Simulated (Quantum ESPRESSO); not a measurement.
## WC: projected density-of-states run (part 1 of 2)

WC (P-6m2, 2 atoms in the cell), computed with Kohn-Sham DFT of a periodic cell, PBEsol, DFT+U, SSSP 1.3 efficiency PBE, no spin polarisation (Quantum ESPRESSO 7.5).

The structure derives from an entry of the Crystallography Open Database.

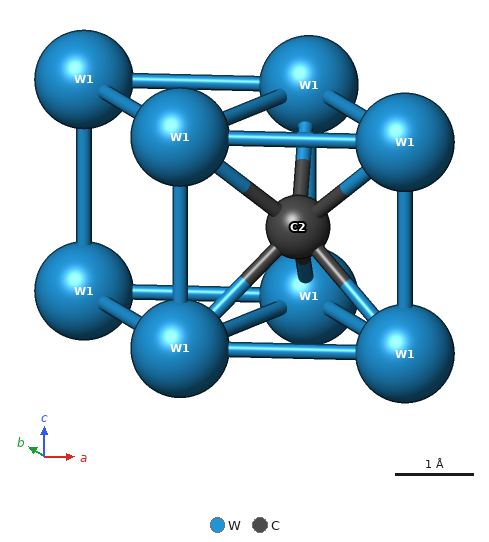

*The structure as given in the input (ball-and-stick view of the cell of the calculation, seen slightly off an axis; atoms are numbered from 1 in the order of the input). An atom can appear more than once, as a periodic image.*

Near neighbours in the periodic cell (some may lie outside the picture): W has 6 C at 2.20 Å and 8 W at 2.84 to 2.91 Å; C has 6 W at 2.20 Å.

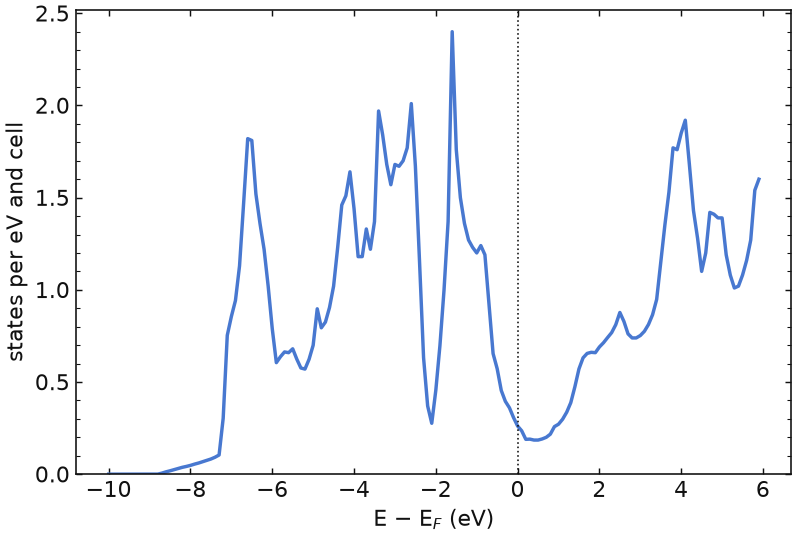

*Density of states from the levels on the mesh of the run, whose fine structure reflects that mesh, with energies from the Fermi level of the run.*

At the top of the window the curve may fall because the computed bands end.

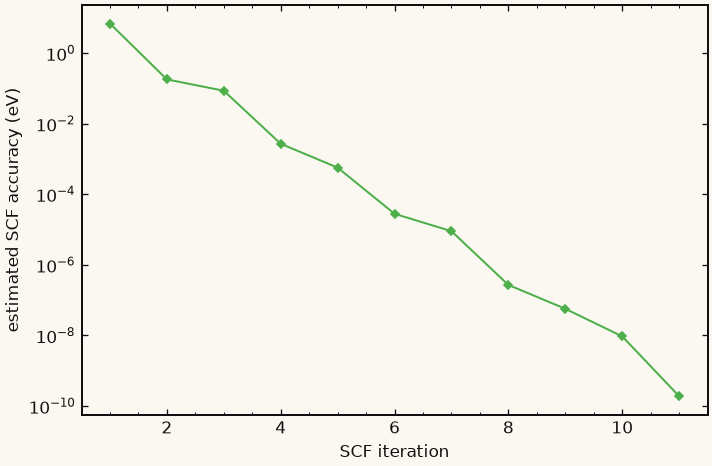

*Convergence of the self-consistent field: estimated SCF accuracy against the iteration.*

The field takes 11 iterations in all.

These pictures come from the run below.

## The input
```
&CONTROL
  calculation = 'scf'
  prefix = 'pwscf'
  outdir = './tmp'
  pseudo_dir = './pseudo'
  tprnfor = .true.
  tstress = .true.
  disk_io = 'low'
/
&SYSTEM
  ibrav = 0
  celldm(1) = 8
  nat = 2
  ntyp = 2
  ecutwfc = 55
  ecutrho = 440
  nbnd = 18
  input_dft = 'pbesol'
  occupations = 'smearing'
  smearing = 'fd'
  degauss = 0.00367493
/
&ELECTRONS
  conv_thr = 4d-10
  electron_maxstep = 120
  mixing_beta = 0.3
/
ATOMIC_SPECIES
W    183.8400 W_pbe_v1.2.uspp.F.UPF
C     12.0110 C.pbe-n-kjpaw_psl.1.0.0.UPF
CELL_PARAMETERS alat
  0.6865611226531   0.0000000000000   0.0000000000000
 -0.3432805613266   0.5945793734685   0.0000000000000
  0.0000000000000   0.0000000000000   0.6700496406392
ATOMIC_POSITIONS crystal
W      0.0000000000    0.0000000000    0.0000000000
C      0.6666666667    0.3333333333    0.5000000000
K_POINTS automatic
10 10 9 0 0 0
HUBBARD {ortho-atomic}
U W-5d 3.0
```

## File nscf.in
```
&CONTROL
  calculation = 'nscf'
  prefix = 'pwscf'
  outdir = './tmp'
  pseudo_dir = './pseudo'
  disk_io = 'low'
/
&SYSTEM
  ibrav = 0
  celldm(1) = 8
  nat = 2
  ntyp = 2
  ecutwfc = 55
  ecutrho = 440
  nbnd = 18
  input_dft = 'pbesol'
  occupations = 'tetrahedra_opt'
/
&ELECTRONS
  conv_thr = 1d-08
  electron_maxstep = 120
  mixing_beta = 0.3
  startingwfc = 'random'
/
ATOMIC_SPECIES
W    183.8400 W_pbe_v1.2.uspp.F.UPF
C     12.0110 C.pbe-n-kjpaw_psl.1.0.0.UPF
CELL_PARAMETERS alat
  0.6865611226531   0.0000000000000   0.0000000000000
 -0.3432805613266   0.5945793734685   0.0000000000000
  0.0000000000000   0.0000000000000   0.6700496406392
ATOMIC_POSITIONS crystal
W      0.0000000000    0.0000000000    0.0000000000
C      0.6666666667    0.3333333333    0.5000000000
K_POINTS automatic
15 15 14 0 0 0
HUBBARD {ortho-atomic}
U W-5d 3.0
```

## File projwfc.in
```
&PROJWFC
  prefix = 'pwscf'
  outdir = './tmp'
  filpdos = 'p'
  Emin = 6
  Emax = 31
  DeltaE = 0.05
/
```

Launch command:
```bash
OMP_NUM_THREADS=1 pw.x -in pw.in > pw.out
OMP_NUM_THREADS=1 pw.x -in nscf.in > nscf.out
OMP_NUM_THREADS=1 projwfc.x -in projwfc.in > projwfc.out
```

## What the program printed
```
This program is part of the open-source Quantum ESPRESSO suite
     for quantum simulation of materials; please cite
         "P. Giannozzi et al., J. Phys.:Condens. Matter 21 395502 (2009);
         "P. Giannozzi et al., J. Phys.:Condens. Matter 29 465901 (2017);
         "P. Giannozzi et al., J. Chem. Phys. 152 154105 (2020);
          URL
     in publications or presentations arising from this work. More details at

     file C.pbe-n-kjpaw_psl.1.0.0.UPF: wavefunction(s)  2S 2P renormalized

     IMPORTANT: XC functional enforced from input :
     Exchange-correlation= PBESOL
                           (   1   4  10   8   0   0   0)
     Any further DFT definition will be discarded
     Please, verify this is what you really want

     Message from routine setup:
     using ibrav=0 with symmetry is DISCOURAGED, use correct ibrav instead

     G-vector sticks info
     --------------------
     sticks:   dense  smooth     PW     G-vecs:    dense   smooth      PW
     Sum         925     451    151                21863     7663    1329

     Using Slab Decomposition

     bravais-lattice index     =            0
     lattice parameter (alat)  =       8.0000  a.u.
     unit-cell volume          =     140.0445 (a.u.)^3
     number of atoms/cell      =            2
     number of atomic types    =            2
     number of electrons       =        18.00
     number of Kohn-Sham states=           18
     kinetic-energy cutoff     =      55.0000  Ry
     charge density cutoff     =     440.0000  Ry
     scf convergence threshold =      4.0E-10
     mixing beta               =       0.3000
     number of iterations used =            8  plain     mixing
     Exchange-correlation= PBESOL
                           (   1   4  10   8   0   0   0)
     Hubbard projectors: ortho-atomic
     Hubbard parameters of DFT+U (Dudarev formulation) in eV:
     U(W-5d) =  3.0000

     Internal variables: lda_plus_u =T, lda_plus_u_kind = 0

     Internal variables: orbital_resolved =F, hub_pot_fix =F, apply_U = F

     celldm(1)=   8.000000  celldm(2)=   0.000000  celldm(3)=   0.000000
     celldm(4)=   0.000000  celldm(5)=   0.000000  celldm(6)=   0.000000

     crystal axes: (cart. coord. in units of alat)
               a(1) = (   0.686561   0.000000   0.000000 )
               a(2) = (  -0.343281   0.594579   0.000000 )
               a(3) = (   0.000000   0.000000   0.670050 )

     reciprocal axes: (cart. coord. in units 2 pi/alat)
               b(1) = (  1.456535  0.840931 -0.000000 )
               b(2) = (  0.000000  1.681861  0.000000 )
               b(3) = (  0.000000 -0.000000  1.492427 )

     PseudoPot. # 1 for W  read from file:
     W_pbe_v1.2.uspp.F.UPF
     Pseudo is Ultrasoft + core correction, Zval = 14.0
     Generated by new atomic code, or converted to UPF format
     Using radial grid of  923 points,  8 beta functions with:
                l(1) =   0
                l(2) =   0
                l(3) =   0
                l(4) =   1
                l(5) =   1
                l(6) =   2
                l(7) =   2
                l(8) =   3
     Q(r) pseudized with  6 coefficients,  rinner =    1.350   1.350   1.350
                                                       1.350   1.350   1.350
                                                       1.350

     PseudoPot. # 2 for C  read from file:
     C.pbe-n-kjpaw_psl.1.0.0.UPF
     Pseudo is Projector augmented-wave + core cor, Zval =  4.0
     Generated using "atomic" code by A. Dal Corso  v.5.1
     Shape of augmentation charge: PSQ
     Using radial grid of 1073 points,  4 beta functions with:
                l(1) =   0
                l(2) =   0
                l(3) =   1
                l(4) =   1
     Q(r) pseudized with 0 coefficients

     atomic species   valence    mass     pseudopotential
     W                14.00   183.84000     W ( 1.00)
     C                 4.00    12.01100     C ( 1.00)

     12 Sym. Ops. (no inversion) found

   Cartesian axes

     site n.     atom                  positions (alat units)
         1        W      tau(   1) = (   0.0000000   0.0000000   0.0000000  )
         2        C      tau(   2) = (   0.3432806   0.1981931   0.3350248  )

     number of k points=    70  Fermi-Dirac smearing, width (Ry)=  0.0037
                       cart. coord. in units 2pi/alat
        k(    1) = (   0.0000000   0.0000000   0.0000000), wk =   0.0022222
        k(    2) = (   0.0000000   0.0000000   0.1658252), wk =   0.0044444
        k(    3) = (   0.0000000   0.0000000   0.3316504), wk =   0.0044444
        k(    4) = (   0.0000000   0.0000000   0.4974756), wk =   0.0044444
        k(    5) = (   0.0000000   0.0000000   0.6633008), wk =   0.0044444
        k(    6) = (   0.0000000   0.1681861   0.0000000), wk =   0.0133333
        k(    7) = (   0.0000000   0.1681861   0.1658252), wk =   0.0266667
        k(    8) = (   0.0000000   0.1681861   0.3316504), wk =   0.0266667
        k(    9) = (   0.0000000   0.1681861   0.4974756), wk =   0.0266667
        k(   10) = (   0.0000000   0.1681861   0.6633008), wk =   0.0266667
        k(   11) = (   0.0000000   0.3363722   0.0000000), wk =   0.0133333
        k(   12) = (   0.0000000   0.3363722   0.1658252), wk =   0.0266667
        k(   13) = (   0.0000000   0.3363722   0.3316504), wk =   0.0266667
        k(   14) = (   0.0000000   0.3363722   0.4974756), wk =   0.0266667
        k(   15) = (   0.0000000   0.3363722   0.6633008), wk =   0.0266667
        k(   16) = (   0.0000000   0.5045584   0.0000000), wk =   0.0133333
        k(   17) = (   0.0000000   0.5045584   0.1658252), wk =   0.0266667
        k(   18) = (   0.0000000   0.5045584   0.3316504), wk =   0.0266667
        k(   19) = (   0.0000000   0.5045584   0.4974756), wk =   0.0266667
        k(   20) = (   0.0000000   0.5045584   0.6633008), wk =   0.0266667
        k(   21) = (   0.0000000   0.6727445   0.0000000), wk =   0.0133333
        k(   22) = (   0.0000000   0.6727445   0.1658252), wk =   0.0266667
        k(   23) = (   0.0000000   0.6727445   0.3316504), wk =   0.0266667
        k(   24) = (   0.0000000   0.6727445   0.4974756), wk =   0.0266667
        k(   25) = (   0.0000000   0.6727445   0.6633008), wk =   0.0266667
        k(   26) = (   0.0000000  -0.8409306   0.0000000), wk =   0.0066667
        k(   27) = (   0.0000000  -0.8409306   0.1658252), wk =   0.0133333
        k(   28) = (   0.0000000  -0.8409306   0.3316504), wk =   0.0133333
        k(   29) = (   0.0000000  -0.8409306   0.4974756), wk =   0.0133333
        k(   30) = (   0.0000000  -0.8409306   0.6633008), wk =   0.0133333
        k(   31) = (   0.1456535   0.2522792   0.0000000), wk =   0.0133333
        k(   32) = (   0.1456535   0.2522792   0.1658252), wk =   0.0266667
        k(   33) = (   0.1456535   0.2522792   0.3316504), wk =   0.0266667
        k(   34) = (   0.1456535   0.2522792   0.4974756), wk =   0.0266667
        k(   35) = (   0.1456535   0.2522792   0.6633008), wk =   0.0266667
        k(   36) = (   0.1456535   0.4204653   0.0000000), wk =   0.0266667
        k(   37) = (   0.1456535   0.4204653   0.1658252), wk =   0.0533333
        k(   38) = (   0.1456535   0.4204653   0.3316504), wk =   0.0533333
        k(   39) = (   0.1456535   0.4204653   0.4974756), wk =   0.0533333
        k(   40) = (   0.1456535   0.4204653   0.6633008), wk =   0.0533333
        k(   41) = (   0.1456535   0.5886514   0.0000000), wk =   0.0266667
        k(   42) = (   0.1456535   0.5886514   0.1658252), wk =   0.0533333
        k(   43) = (   0.1456535   0.5886514   0.3316504), wk =   0.0533333
        k(   44) = (   0.1456535   0.5886514   0.4974756), wk =   0.0533333
        k(   45) = (   0.1456535   0.5886514   0.6633008), wk =   0.0533333
        k(   46) = (   0.1456535   0.7568376   0.0000000), wk =   0.0266667
        k(   47) = (   0.1456535   0.7568376   0.1658252), wk =   0.0533333
        k(   48) = (   0.1456535   0.7568376   0.3316504), wk =   0.0533333
        k(   49) = (   0.1456535   0.7568376   0.4974756), wk =   0.0533333
        k(   50) = (   0.1456535   0.7568376   0.6633008), wk =   0.0533333
        k(   51) = (   0.2913069   0.5045584   0.0000000), wk =   0.0133333
        k(   52) = (   0.2913069   0.5045584   0.1658252), wk =   0.0266667
        k(   53) = (   0.2913069   0.5045584   0.3316504), wk =   0.0266667
        k(   54) = (   0.2913069   0.5045584   0.4974756), wk =   0.0266667
        k(   55) = (   0.2913069   0.5045584   0.6633008), wk =   0.0266667
        k(   56) = (   0.2913069   0.6727445   0.0000000), wk =   0.0266667
        k(   57) = (   0.2913069   0.6727445   0.1658252), wk =   0.0533333
        k(   58) = (   0.2913069   0.6727445   0.3316504), wk =   0.0533333
        k(   59) = (   0.2913069   0.6727445   0.4974756), wk =   0.0533333
        k(   60) = (   0.2913069   0.6727445   0.6633008), wk =   0.0533333
        k(   61) = (   0.2913069   0.8409306   0.0000000), wk =   0.0133333
        k(   62) = (   0.2913069   0.8409306   0.1658252), wk =   0.0266667
        k(   63) = (   0.2913069   0.8409306   0.3316504), wk =   0.0266667
        k(   64) = (   0.2913069   0.8409306   0.4974756), wk =   0.0266667
        k(   65) = (   0.2913069   0.8409306   0.6633008), wk =   0.0266667
        k(   66) = (   0.4369604   0.7568376   0.0000000), wk =   0.0133333
        k(   67) = (   0.4369604   0.7568376   0.1658252), wk =   0.0266667
        k(   68) = (   0.4369604   0.7568376   0.3316504), wk =   0.0266667
        k(   69) = (   0.4369604   0.7568376   0.4974756), wk =   0.0266667
        k(   70) = (   0.4369604   0.7568376   0.6633008), wk =   0.0266667

     Dense  grid:    21863 G-vectors     FFT dimensions: (  40,  40,  36)

     Smooth grid:     7663 G-vectors     FFT dimensions: (  25,  25,  25)

     Initial potential from superposition of free atoms

     starting charge      17.8996, renormalised to      18.0000

     negative rho (up, down):  6.198E-02 0.000E+00

     STARTING HUBBARD OCCUPATIONS:

     =================== HUBBARD OCCUPATIONS ===================
     ------------------------ ATOM    1 ------------------------
     Tr[ns(  1)] =   3.90000
     eigenvalues:
       0.390  0.390  0.390  0.390  0.390
     eigenvectors (columns):
       1.000  0.000  0.000  0.000  0.000
       0.000  1.000  0.000  0.000  0.000
       0.000  0.000  1.000  0.000  0.000
       0.000  0.000  0.000  1.000  0.000
       0.000  0.000  0.000  0.000  1.000
     occupation matrix ns (before diag.):
       0.390  0.000  0.000  0.000  0.000
       0.000  0.390  0.000  0.000  0.000
       0.000  0.000  0.390  0.000  0.000
       0.000  0.000  0.000  0.390  0.000
       0.000  0.000  0.000  0.000  0.390

     Number of occupied Hubbard levels =    3.9000

     Atomic wfc used for Hubbard projectors are orthogonalized

     Starting wfcs are   17 randomized atomic wfcs +    1 random wfcs

     Self-consistent Calculation

     iteration #  1     ecut=    55.00 Ry     beta= 0.30
     Davidson diagonalization with overlap
     ethr =  1.00E-02,  avg # of iterations =  3.6

     =================== HUBBARD OCCUPATIONS ===================
     ------------------------ ATOM    1 ------------------------
     Tr[ns(  1)] =   3.80647
     eigenvalues:
       0.322  0.322  0.406  0.406  0.447
     eigenvectors (columns):
       0.000  0.000 -0.000  0.000  1.000
       0.395  0.919  0.000  0.000 -0.000
       0.919 -0.395  0.000 -0.000 -0.000
       0.000 -0.000  0.568  0.823 -0.000
       0.000 -0.000 -0.823  0.568 -0.000
     occupation matrix ns (before diag.):
       0.447 -0.000 -0.000 -0.000 -0.000
      -0.000  0.322 -0.000  0.000  0.000
      -0.000 -0.000  0.322 -0.000 -0.000
      -0.000  0.000 -0.000  0.406  0.000
      -0.000  0.000 -0.000  0.000  0.406

     Number of occupied Hubbard levels =    3.8065

     negative rho (up, down):  6.275E-02 0.000E+00

     total energy              =    -176.64598845 Ry
     estimated scf accuracy    <       0.50649129 Ry

     iteration #  2     ecut=    55.00 Ry     beta= 0.30
     Davidson diagonalization with overlap
     ethr =  2.81E-03,  avg # of iterations =  1.0

     negative rho (up, down):  6.401E-02 0.000E+00

     total energy              =    -176.73201605 Ry
     estimated scf accuracy    <       0.01332012 Ry

     iteration #  3     ecut=    55.00 Ry     beta= 0.30
     Davidson diagonalization with overlap
     ethr =  7.40E-05,  avg # of iterations =  1.9

     negative rho (up, down):  6.652E-02 0.000E+00

     total energy              =    -176.73467885 Ry
     estimated scf accuracy    <       0.00633863 Ry

     iteration #  4     ecut=    55.00 Ry     beta= 0.30
     Davidson diagonalization with overlap
     ethr =  3.52E-05,  avg # of iterations =  1.0

     negative rho (up, down):  6.691E-02 0.000E+00

     total energy              =    -176.73506966 Ry
     estimated scf accuracy    <       0.00019528 Ry

     iteration #  5     ecut=    55.00 Ry     beta= 0.30
     Davidson diagonalization with overlap
     ethr =  1.08E-06,  avg # of iterations =  2.2

     negative rho (up, down):  6.689E-02 0.000E+00

     total energy              =    -176.73508131 Ry
     estimated scf accuracy    <       0.00004156 Ry

     iteration #  6     ecut=    55.00 Ry     beta= 0.30
     Davidson diagonalization with overlap
     ethr =  2.31E-07,  avg # of iterations =  2.0

     negative rho (up, down):  6.681E-02 0.000E+00

     total energy              =    -176.73508861 Ry
     estimated scf accuracy    <       0.00000209 Ry

     iteration #  7     ecut=    55.00 Ry     beta= 0.30
     Davidson diagonalization with overlap
     ethr =  1.16E-08,  avg # of iterations =  2.4

     negative rho (up, down):  6.677E-02 0.000E+00

     total energy              =    -176.73508922 Ry
     estimated scf accuracy    <       0.00000066 Ry

     iteration #  8     ecut=    55.00 Ry     beta= 0.30
     Davidson diagonalization with overlap
     ethr =  3.69E-09,  avg # of iterations =  1.1

     negative rho (up, down):  6.675E-02 0.000E+00

     total energy              =    -176.73508932 Ry
     estimated scf accuracy    <       0.00000002 Ry

     iteration #  9     ecut=    55.00 Ry     beta= 0.30
     Davidson diagonalization with overlap
     ethr =  1.13E-10,  avg # of iterations =  3.3

     negative rho (up, down):  6.674E-02 0.000E+00

     total energy              =    -176.73508933 Ry
     estimated scf accuracy    <          4.2E-09 Ry

     iteration # 10     ecut=    55.00 Ry     beta= 0.30
     Davidson diagonalization with overlap
     ethr =  2.36E-11,  avg # of iterations =  1.2

     negative rho (up, down):  6.674E-02 0.000E+00

     total energy              =    -176.73508933 Ry
     estimated scf accuracy    <          6.9E-10 Ry

     iteration # 11     ecut=    55.00 Ry     beta= 0.30
     Davidson diagonalization with overlap
     ethr =  3.81E-12,  avg # of iterations =  2.4

     negative rho (up, down):  6.674E-02 0.000E+00

     End of self-consistent calculation
```

The Quantum ESPRESSO run behind this (2 atoms in its input) took 67 s of wall time on one thread of Arm Neoverse V1. The host was shared, so the time is rough.
